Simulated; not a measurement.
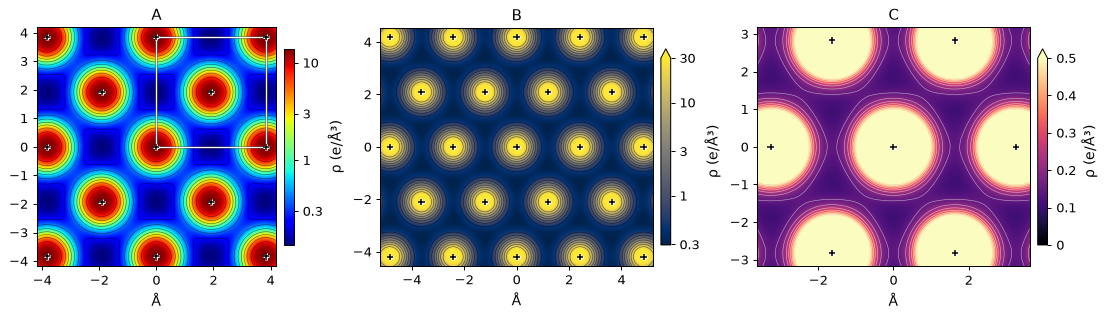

The valence electron density of 3 systems, each on a plane through atoms (crosses mark nuclei in the plane).

Theory: DFT LDA, scalar-relativistic, plane waves, PAW.

System 1: In, the (111) plane of the conventional cell. Space group Fm-3m; a cell that goes back to a database of computed crystals (as listed there, or changed since), not necessarily the ambient phase; computed without spin polarisation.

```cif
data_structure
_symmetry_space_group_name_H-M 'P 1'
_symmetry_Int_Tables_number 1
_cell_length_a 4.6188
_cell_length_b 4.6188
_cell_length_c 4.6193
_cell_angle_alpha 90.000
_cell_angle_beta 90.000
_cell_angle_gamma 90.000
_cell_volume 98.54
loop_
_atom_site_label
_atom_site_type_symbol
_atom_site_fract_x
_atom_site_fract_y
_atom_site_fract_z
_atom_site_occupancy
In1 In 0.00000 0.00000 0.00000 1
In2 In 0.50000 0.00000 0.50000 1
In3 In 0.50000 0.50000 0.00000 1
In4 In 0.00000 0.50000 0.50000 1
```

System 2: Ni, the (111) plane of the conventional cell. Space group Fm-3m; a cell that goes back to a database of computed crystals (as listed there, or changed since), not necessarily the ambient phase; spin-polarised.

```
Ni
1.0
     3.42407    0.00000    0.00000
     0.00000    3.42407    0.00000
     0.00000    0.00000    3.42407
Ni
4
Direct
  0.00000 0.00000 0.00000
  0.50000 0.50000 0.00000
  0.50000 0.00000 0.50000
  0.00000 0.50000 0.50000
```

System 3: Pd, the (010) plane of the conventional cell. Space group Fm-3m; a cell that goes back to a database of computed crystals (as listed there, or changed since), not necessarily the ambient phase.

> Which map belongs to which system?

Panel A is system 3, Pd: the plane holds Pd. Pd–Pd (2.71 Å): the density is about 0.32 e/Å³ at the midpoint. Panel B is system 2, Ni: the plane holds Ni. Ni–Ni (2.42 Å): ρ at the midpoint is about 0.37 e/Å³. Panel C is system 1, In: the plane holds In. In–In (3.27 Å): ρ is about 0.14 e/Å³ halfway.

Timing: 3 timed runs behind this (LDA cell relaxation) needed 1.4 to 14 s of wall time each, on 4 threads of various Arm Neoverse and Intel Xeon processors. Launch command: `dft run input.yaml --threads 4 --pin off --max-ram 8192MiB --backend cpu --events-out ev --progress --plain --runs-dir out`. The hosts were shared, so the times are rough. The program was a development build.
